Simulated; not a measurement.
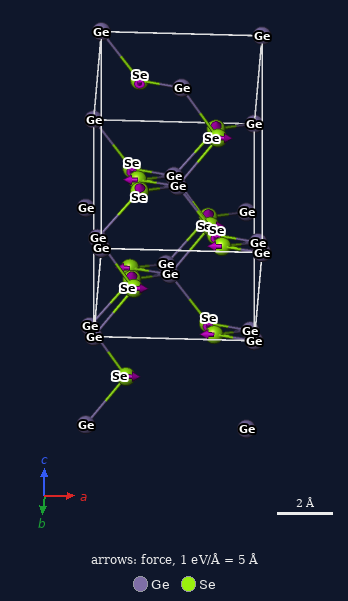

Starting geometry of crystalline GeSe$_{2}$ (built on the database structure type) with the computed forces as purple arrows. Style: ball-and-stick. Shown: the conventional cell (2 times the calculation's cell), repeated 1 × 2 × 1 with one cell outlined, from a free direction. Lengths and directions refer to the drawn axes.

Level of theory: DFT, PBEsol, plane waves, PAW. Set-up: plane-wave cutoff 420 eV; k-point mesh 6 × 6 × 6; occupations fermi dirac; smearing width 0.03 eV; no spin polarisation; cell and atoms relaxed; force threshold 0.01 eV/Å; at most 120 steps.

Question: Is this structure relaxed? If not, where do the atoms go?

Answer: It isn't relaxed: the largest force vector, on Se atoms, is 0.11 eV/Å. The atoms end up moving mostly along the starting forces (cosine between the two patterns 1.00). Over 5 accepted moves (6 points after the start) the energy falls by 3.3 meV per atom. The largest force component goes from 0.11 to 0.0011 eV/Å. The pressure goes from −0.26 to −0.03 GPa. At 1 point the geometry stayed and the basis and grid were re-selected for the new cell (energy shift of 0.1 meV per atom at most each time). The largest moves relative to the cell, 0.070 Å, are those of Se atoms. Ge stays in place. Cell: a = b 5.937 → 5.798 Å (−2.3 %), c 9.571 → 9.598 Å (+0.3 %). Volume −4.4 %. Among the angles between lasting bonds that change: Ge–Se–Ge 106.9° → 104.8°. The space group stays I-42d (No. 122). The run took 44 s on 2 threads of AMD EPYC 7R13 Processor (Zen 3), with other jobs on the host, peak memory 0.71 GiB.
